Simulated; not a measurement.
**Run report: In2Ge2O7, band-structure calculation (part 1 of 2)**

In2Ge2O7 (C2/m, 11 atoms in the cell), computed with DFT, HSE06, plane waves, PAW, no spin polarisation (unnamed code).

The structure derives from a Materials Project entry. The geometry comes from this level: r2SCAN.

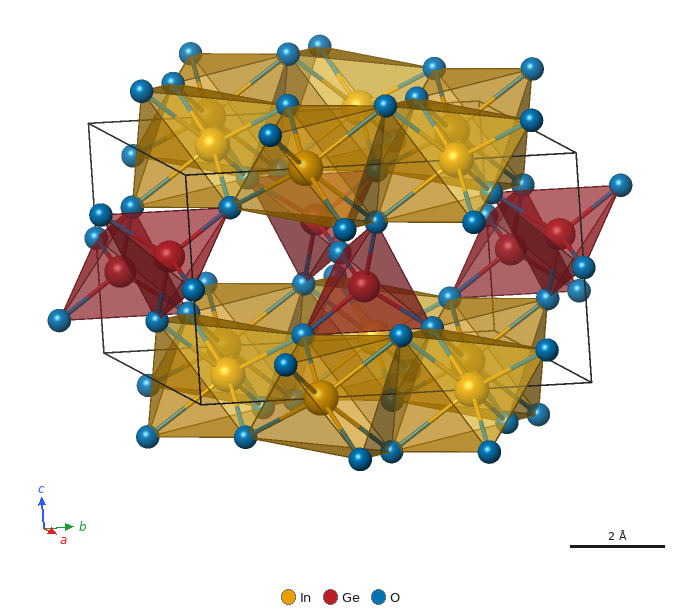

The structure as given in the input (polyhedral view of the cell 2 times as large as that of the calculation, set on its symmetry axes, seen slightly off an axis; polyhedra are completed across the faces of the cell). An atom can appear more than once, as a periodic image.

Input
```yaml
crystal:
  lattice:
    - [3.3504614838, -4.4115341927, -0.0011634193]
    - [3.3504614838, 4.4115341927, -0.0011634193]
    - [-1.0662511487, 0.0, 4.8280170962]
  atoms:
    - { symbol: In, position: [0.30715407, 0.69284593, 0.0] }
    - { symbol: In, position: [0.69284593, 0.30715407, 0.0] }
    - { symbol: Ge, position: [0.7661739812, 0.7661739812, 0.5929513817] }
    - { symbol: Ge, position: [0.2338260188, 0.2338260188, 0.4070486183] }
    - { symbol: O, position: [0.4052901189, 0.0745375475, 0.2116161697] }
    - { symbol: O, position: [0.9254624525, 0.5947098811, 0.7883838303] }
    - { symbol: O, position: [0.5947098811, 0.9254624525, 0.7883838303] }
    - { symbol: O, position: [0.0745375475, 0.4052901189, 0.2116161697] }
    - { symbol: O, position: [0.0, 0.0, 0.5] }
    - { symbol: O, position: [0.4086543127, 0.4086543127, 0.7269450231] }
    - { symbol: O, position: [0.5913456873, 0.5913456873, 0.2730549769] }
kpoints:
  mp_grid: { grid: [4, 4, 4] }
  band_path:
    path:
      - [0.0, 0.0, 0.0]
      - [-0.5, 0.5, 0.0]
      - [-0.5, 0.5, 0.5]
      - [0.0, 0.0, 0.5]
      - [-0.5, 0.0, 0.5]
      - [-0.5, 0.0, 0.0]
    npoints: 1
hamiltonian:
  xc: hse06
scf:
  occupations: { method: fixed }
  n_extra_bands: 6
output:
  forces: true
  stress: true
  eigenvalues: true
```

Hardware: 1 × NVIDIA H100 80GB HBM3, 2 threads of AMD EPYC (Zen 3), 264 GiB of memory available, shared host.

Output
```
Warning: output.stress: scf.convergence.dr2_threshold = 1e-7 eV (the SCF's general default) is looser than the 1.1e-9 eV advised for a printed stress (1e-10 eV for each atom of the cell: 11). What an SCF threshold leaves in a stress goes as its square root, and in the free energy as the threshold itself, and one threshold admits the most on a small cell: of the crystals measured, under no hybrid functional and no lock of the moments, on runs that ended without the residual-converged pass, on stresses that held no estimate of that error, the worst erred by over 100 MPa in a component at 1e-7 eV an atom and by under 5 at 1e-10. Set scf.convergence.dr2_threshold to 1.1e-9 eV or tighter. The threshold is an SCF's pass mark: one that does not reach it within its budget of iterations ends unconverged, or closes short of it on a stop that the run arms, and scf.convergence.dr2_threshold's page says what that costs each kind of run
Warning: output.stress: scf.exx.energy_threshold = 1e-6 eV is looser than the 1.1e-7 eV advised for a stress under a hybrid functional (1e-8 eV for each atom of the cell: 11). Every SCF of the exchange loop can meet its threshold on dr2 while the loop round them stops early: no threshold on dr2 bounds what that leaves in the stress. Set scf.exx.energy_threshold to 1.1e-7 eV or tighter. The threshold is the loop's pass mark: a loop that does not reach it within its budget of cycles ends unconverged, and scf.exx.energy_threshold's page has the law
scf.n_extra_bands = 6 over 48 filled bands (N_el = 96.0): the run solves 54 bands
Engine: dft, x86_64-unknown-linux-gnu
Pseudopotentials: kind: paw
Pseudopotential: In, paw, valence charge 13, recommended cutoff 420 eV (normal), In.paw
Pseudopotential: Ge, paw, valence charge 14, recommended cutoff 420 eV (normal), Ge.paw
Pseudopotential: O, paw, valence charge 6, recommended cutoff 420 eV (normal), O.paw
Functional definition: HSE06
  parameter a = 0.25
  parameter omega = 0.11/bohr
  exchange = pbe_x - a*pbe_x_sr(omega) + a*exact_x_sr(omega)
  correlation = pbe_c
davidson cushion auto → on  (no smearing: the cushion is to keep the highest requested band from converging to the state above it; pin scf.eigensolver.cushion to override)
Crystal: 11 atoms, lattice volume = 142.712 Å³
Basis set: ecut = 420 eV, 2793 PW (Γ), exchange–correlation on 80×80×72 points (8 copies of the dense FFT grid, shifted against one another)
Bands: 54, of which v1, the nominal top of the filled ones, is band 48 counted from 1 (47 counted from 0)
Symmetry: 4 space group operations
Space group: C2/m (ITA 12), of the structure as read, at distance tolerance 5.2e-5 Å
k-points: 24 of 64
Non-local potential: In, projectors of the file, l = 0: 2, l = 1: 2, l = 2: 2, l = 3: 2
Non-local potential: Ge, projectors of the file, l = 0: 2, l = 1: 2, l = 2: 3, l = 3: 1
Non-local potential: O, projectors of the file, l = 0: 2, l = 1: 2, l = 2: 1
PAW form: soft (Blöchl's): semilocal exchange-correlation on the pseudo side does not see the compensation charge
PAW frozen core: In, regenerated for the run's functional, and the local potential with it (the file was generated under x = pbe(κ = 0.804, μ = 0.2195149727645171), c = pbe(β = 0.06672455060314922))
PAW frozen core: Ge, regenerated for the run's functional, and the local potential with it (the file was generated under x = pbe(κ = 0.804, μ = 0.2195149727645171), c = pbe(β = 0.06672455060314922))
PAW frozen core: O, regenerated for the run's functional, and the local potential with it (the file was generated under x = pbe(κ = 0.804, μ = 0.2195149727645171), c = pbe(β = 0.06672455060314922))
PAW one-centre angular grid: In, 590 points (default); XC on 64 Gauss nodes
PAW one-centre angular grid: Ge, 590 points (default); XC on 64 Gauss nodes
PAW one-centre angular grid: O, 110 points (default); XC on 96 Gauss nodes
Initial density: superposition of atomic densities (neutral atoms: chi_scale 0, normalization atom), corrected by the library's trained network
Initial wavefunctions: pseudopotential atomic-orbital guess
Functional: x = pbe(κ = 0.804, μ = 0.2195149727645171), c = pbe(β = 0.06672455060314922), warm-up for x = pbe(κ = 0.804, μ = 0.2195149727645171) + 0.25 (exact − pbe) at short range (hse, ω = 0.20786987370883472 Å⁻¹), c = pbe(β = 0.06672455060314922); HSE06 as pw.x's `hse` composes it (authors' and Libxc's form: `xc: wpbeh`)
SCF iter   1: F=—  HF=-23757.836946 eV  |F-HF|=—  |Δ(HF+E_count)|=         —  Δρ=1.75e-3  dr2=2.04e-3  ethr=1.77e-3  ⟨swp⟩=7.2  Hψ=5792  notcnv=0
preconditioner: auto → none  [insulator: Δε(μ)=2.125 eV  Ē_g=17.669 eV  n_scr=38 (ndim 8)  ℏωp=30.5 eV  f_vac=0.109]
SCF iter   2: F=—  HF=-23757.844193 eV  |F-HF|=—  |Δ(HF+E_count)|=   7.25e-3  Δρ=1.16e-3  dr2=1.22e-3  ethr=2.13e-6  ⟨swp⟩=7.0  Hψ=5558  notcnv=0  defer=53
SCF iter   3: F=-23757.844433 eV  HF=-23757.844252 eV  |F-HF|=1.82e-4  |Δ(HF+E_count)|=   5.85e-5  Δρ=5.22e-4  dr2=1.80e-4  ethr=1.27e-6  ⟨swp⟩=3.3  Hψ=3381  notcnv=0  defer=1
SCF 1 stopped early in 3 iterations: F = -23757.844433 eV  dr2 = 1.80e-4
  greatest PAW one-centre occupation: 0.999 electrons in one spin orbital (limit 2), on the Ge atom at site 2 (counted from 0), in its partial waves of l = 2
Initial density: handed on by an earlier stage of this run
Initial wavefunctions: those handed on with the density
Functional: x = pbe(κ = 0.804, μ = 0.2195149727645171) + 0.25 (exact − pbe) at short range (hse, ω = 0.20786987370883472 Å⁻¹), c = pbe(β = 0.06672455060314922); HSE06 as pw.x's `hse` composes it (authors' and Libxc's form: `xc: wpbeh`)
Exchange kernel: α = 0.2500, screened, ω = 0.2079 Å⁻¹, Wigner–Seitz truncation, v(0) = 1046.0085 eV·Å³, q-mesh 4×4×4, nearest image of the exchange supercell L = 19.78 Å, pair-density grid 27×27×24, without the augmentation charges, whose exchange is taken in its separable form by FFT convolution over the k-point mesh (sized by the pseudopotential files, 36×36×36 at the most), smooth part of the exact exchange by density-matrix convolution in up to 5.68 GiB of GPU memory as planned if the GPU has room (build and FFT work areas not counted)
Frozen-core exchange: fock
SCF iter   1: F=—  HF=-23766.514417 eV  |F-HF|=—  |Δ(HF+E_count)|=         —  Δρ=1.12e-2  dr2=1.04e-1  ethr=1.88e-6  ⟨swp⟩=8.2  Hψ=7258  notcnv=0
preconditioner: auto → none  [insulator: Δε(μ)=3.854 eV  Ē_g=20.573 eV  n_scr=38 (ndim 8)  ℏωp=30.5 eV  f_vac=0.110]
SCF iter   2: F=—  HF=-23766.476726 eV  |F-HF|=—  |Δ(HF+E_count)|=   3.77e-2  Δρ=5.34e-3  dr2=1.87e-2  ethr=1.88e-6  ⟨swp⟩=4.6  Hψ=5062  notcnv=0
SCF iter   3: F=—  HF=-23766.519847 eV  |F-HF|=—  |Δ(HF+E_count)|=   4.31e-2  Δρ=2.80e-3  dr2=9.35e-3  ethr=1.88e-6  ⟨swp⟩=4.5  Hψ=4840  notcnv=0
iter 4 solved again at ethr=1.87e-7 eV; its pass at ethr=1.88e-6 eV (dr2=1.79e-4 eV) is discarded
SCF iter   4: F=—  HF=-23766.517115 eV  |F-HF|=—  |Δ(HF+E_count)|=   2.73e-3  Δρ=5.32e-4  dr2=2.91e-4  ethr=1.87e-7  ⟨swp⟩=2.1  Hψ=6585  notcnv=0
SCF iter   5: F=—  HF=-23766.517902 eV  |F-HF|=—  |Δ(HF+E_count)|=   7.87e-4  Δρ=4.65e-4  dr2=2.98e-4  ethr=1.87e-7  ⟨swp⟩=5.1  Hψ=4025  notcnv=0
SCF iter   6: F=-23766.517816 eV  HF=-23766.517821 eV  |F-HF|=4.45e-6  |Δ(HF+E_count)|=   8.11e-5  Δρ=7.26e-5  dr2=1.52e-5  ethr=1.87e-7  ⟨swp⟩=3.1  Hψ=3594  notcnv=0
SCF 2 stopped early in 6 iterations: F = -23766.517816 eV  dr2 = 1.52e-5
  Residual-converged pass: ⟨swp⟩=4.0  Hψ=4494  notcnv=0  max |occ|·‖R‖ = 6.4e-6 eV (tolerance 6.7e-6 eV)  dr2=1.54e-5  dr2_onsite=4.10e-7  max |Δocc| = 0.0e0
  greatest PAW one-centre occupation: 0.999 electrons in one spin orbital (limit 2), on the Ge atom at site 3 (counted from 0), in its partial waves of l = 2
hybrid outer 1: dexx = +5.082e-2 eV, tail = 2.07e-4 eV
Exchange kernel: α = 0.2500, screened, ω = 0.2079 Å⁻¹, Wigner–Seitz truncation, v(0) = 1046.0085 eV·Å³, q-mesh 4×4×4, nearest image of the exchange supercell L = 19.78 Å, pair-density grid 27×27×24, without the augmentation charges, whose exchange is taken in its separable form by FFT convolution over the k-point mesh (sized by the pseudopotential files, 36×36×36 at the most), smooth part of the exact exchange by density-matrix convolution in up to 5.68 GiB of GPU memory as planned if the GPU has room (build and FFT work areas not counted)
Frozen-core exchange: fock
SCF iter   1: F=—  HF=-23766.517148 eV  |F-HF|=—  |Δ(HF+E_count)|=         —  Δρ=7.49e-5  dr2=5.91e-6  ethr=1.08e-6  ⟨swp⟩=3.7  Hψ=2979  notcnv=0
preconditioner: auto → none  [insulator: Δε(μ)=3.868 eV  Ē_g=20.545 eV  n_scr=38 (ndim 8)  ℏωp=30.5 eV  f_vac=0.118]
SCF iter   2: F=—  HF=-23766.517152 eV  |F-HF|=—  |Δ(HF+E_count)|=   4.56e-6  Δρ=3.59e-5  dr2=1.45e-6  ethr=5.70e-9  ⟨swp⟩=5.4  Hψ=5083  notcnv=0  defer=1
SCF iter   3: F=—  HF=-23766.517152 eV  |F-HF|=—  |Δ(HF+E_count)|=   3.55e-7  Δρ=9.45e-6  dr2=6.88e-8  ethr=1.31e-9  ⟨swp⟩=3.0  Hψ=3503  notcnv=0
SCF iter   4: F=—  HF=-23766.517152 eV  |F-HF|=—  |Δ(HF+E_count)|=   3.56e-7  Δρ=9.68e-6  dr2=1.12e-7  ethr=4.67e-11  ⟨swp⟩=6.2  Hψ=4811  notcnv=0  defer=18
SCF iter   5: F=—  HF=-23766.517152 eV  |F-HF|=—  |Δ(HF+E_count)|=   2.89e-8  Δρ=2.75e-6  dr2=1.08e-8  ethr=4.67e-11  ⟨swp⟩=4.0  Hψ=3882  notcnv=0
SCF iter   6: F=-23766.517152 eV  HF=-23766.517152 eV  |F-HF|=3.64e-11  |Δ(HF+E_count)|=   3.00e-9  Δρ=4.42e-7  dr2=5.21e-10  ethr=1.05e-11  ⟨swp⟩=3.2  Hψ=3303  notcnv=0
SCF 3 converged in 6 iterations: F = -23766.517152 eV  dr2 = 5.21e-10
  Residual-converged pass: ⟨swp⟩=3.0  Hψ=3049  notcnv=0  max |occ|·‖R‖ = 1.0e-6 eV (tolerance 1.0e-6 eV)  dr2=5.16e-10  dr2_onsite=8.47e-11  max |Δocc| = 0.0e0
```

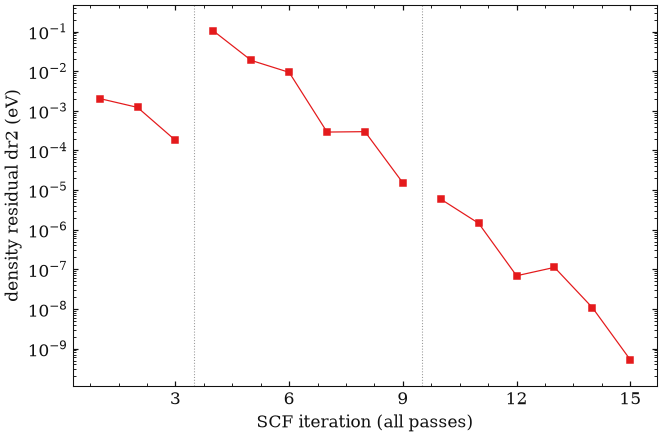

Convergence of the self-consistent field: density residual dr2 against the SCF iteration. The run starts with a semilocal functional; after that each stretch between dotted lines is one SCF of the hybrid functional between two exact rebuilds of the exchange operator by the outer loop. Early passes are stopped at a loose threshold. The passes take 3, 6 and 6 iterations.

```
hybrid outer 2: dexx = +2.089e-6 eV, tail = 4.38e-8 eV, Δε = 2.66e-3 eV (about 5.43e-5 eV left of the loop's levels), ΔF = 9.45e-3 eV/Å (tail 9.28e-4)
the search or the solves at the SCF's close seem to have found levels that the self-consistency loop had missed (the run counts 1). By its estimate they hold under 1e-12 electrons; where the run keeps them, the occupations were computed again with them
NSCF: frozen V_eff on 6 k-points
hybrid SCF converged: 2 outer / 12 inner (+3 warm-up), last move |dexx| = 2.09e-6 eV, tail = 4.38e-8 eV
Stability not checked: this state was not tested for a lower state beside it, because the functional holds exact exchange (a hybrid, or Hartree-Fock), whose exchange loop this test does not read (fock_operator; see scf.lower_state_search)
Free energy (F): -23766.517152 eV
Frozen-core exchange: fock
Harris-Foulkes:  -23766.517152 eV  (|F-HF|=3.64e-11)
Internal energy: -23766.517152 eV  (E = F + TS)
E sigma→0 (E₀):  -23766.517152 eV
Fermi energy:    5.259498 eV
--- Per-component energies (eV) ---
  E_band       = -632.235748
  E_kinetic    = 1950.981089
  E_local      = -10074.169841  (includes V_loc(G=0)·N_el)
  E_nonlocal   = 1927.700315
  E_hartree    = 4148.701257
  E_xc         = -871.739032
  E_vxc        = -780.121210  (∫ρ·V_xc dr)
  E_exx        = -312.453764  (= α·E_x^exact, valence–valence)
  E_paw        = -13405.579366  (= ΣΔE_a)
  E_vpaw       = -1329.137746  (= ΣTr[D̂ρ^β])
  E_aug_tail   = 0.017603  (compensation charges beyond the density's cutoff)
  E_ewald      = -7130.080503
  E_core_change = 0.105091  (= ΣΔE_core)
  E_smearing   = -0.000000  (= −TS)
  E_closure    = -0.000001  (closes the sum)
  Σ components = -23766.517152   (vs F -23766.517152, Δ=3.64e-12)
```

Cost: the HSE06 single point behind this (11 atoms in its input) took 62 s on one NVIDIA H100 GPU, with 2 threads of AMD EPYC 7R13 (Zen 3). The machine was shared, and the unnamed code was a development build.
